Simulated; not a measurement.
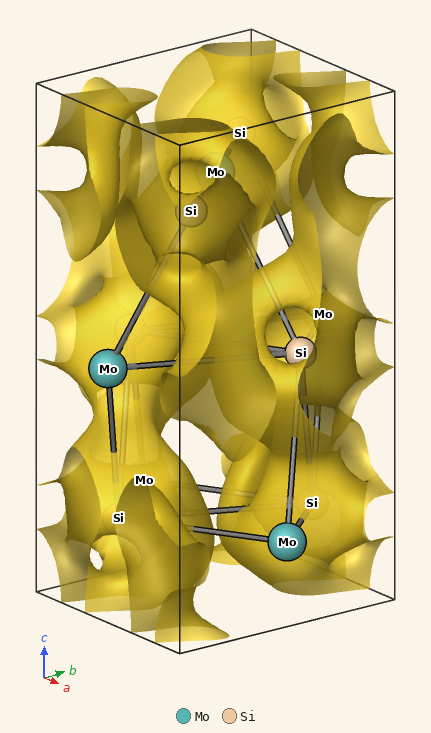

*Si2Mo. Isosurface of the electron localisation function at 0.55 (yellow), seen slightly off an axis. Only the valence region is drawn (cores and ρ < 0.01 e/Å³ removed). Sticks mark near contacts.*

Space group P6₂22; a cell that goes back to a database of computed crystals (as listed there, or changed since), not necessarily the ambient phase; computed pressure about −5 GPa in this cell.

These are results of an electronic-structure code, Kohn-Sham DFT of a periodic cell, LDA, built-in PAW, not measurements.

Describe the localisation domains.

Answer. At this value the surface marks out channels that run through the cell in one direction, counted in one cell of 9 atoms. Regions shared between cells count once.

Values along some short contacts:
Si–Si (2.55 Å): the ELF peaks at about 0.70 between the atoms. Si–Mo (2.57 Å): the ELF peaks at about 0.70 in the valence shell of Si, 0.9 Å from its nucleus, and is about 0.40 at the midpoint.

A run of the LDA band structure behind this (9 atoms in its input) took 48 s of wall time on 4 threads of Intel Xeon at 2.5 GHz (Skylake/Cascade Lake), with a peak memory of 0.7 GiB. The host was shared, so the time is rough. The program was a development build.
